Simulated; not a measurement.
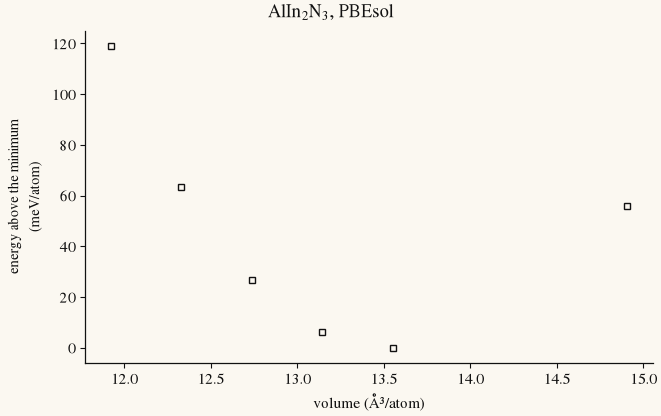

The figure shows the energy above the minimum against volume for AlIn₂N₃, space group Cmc2_1 (No. 36).

Structure:
```
Al In N
1.0
     5.09350   -2.93131    0.00000
     5.09350    2.93131    0.00000
     0.00000    0.00000    5.44502
Al In N
2 4 6
Direct
  0.34071 0.65929 0.98927
  0.65929 0.34071 0.48927
  0.98845 0.33553 0.98727
  0.66447 0.01155 0.98727
  0.01155 0.66447 0.48727
  0.33553 0.98845 0.48727
  0.97053 0.33277 0.38485
  0.66723 0.02947 0.38485
  0.02947 0.66723 0.88485
  0.33277 0.97053 0.88485
  0.36716 0.63284 0.33849
  0.63284 0.36716 0.83849
```

Calculation: third-order Birch-Murnaghan fit to density functional energies at scaled volumes of the given relaxed cell, shape and atoms relaxed at each volume (as far as symmetry leaves them free); energies count from the fitted minimum; plane waves with PAW datasets, Γ-centred k mesh. Level: PBEsol, no spin polarisation.

wave cutoff 420 eV; k mesh 6×6×6; occupations Gaussian; smearing width 0.02 eV.

The points at volume 13.956 Å³/atom and 14.363 Å³/atom are left out of the plot. What values does the calculation give there?

```tsv
volume (Å³/atom)	energy above the minimum (meV/atom)
13.956	5.6
14.363	21.4
```

Caveats: a crossing between the sampled k points may be missed.

Wall time of the runs with 12 atoms in the input, where recorded: PBEsol fixed-volume relaxation (7 runs), 80 s to 1.9 min each on 2 threads of Arm Neoverse V2; PBEsol cell relaxation, 3.3 min on 4 threads of Intel Xeon at 2.5 GHz (Skylake/Cascade Lake). Each time covers all that its run computed. The hosts were shared, so the times are rough. The program was a development build.
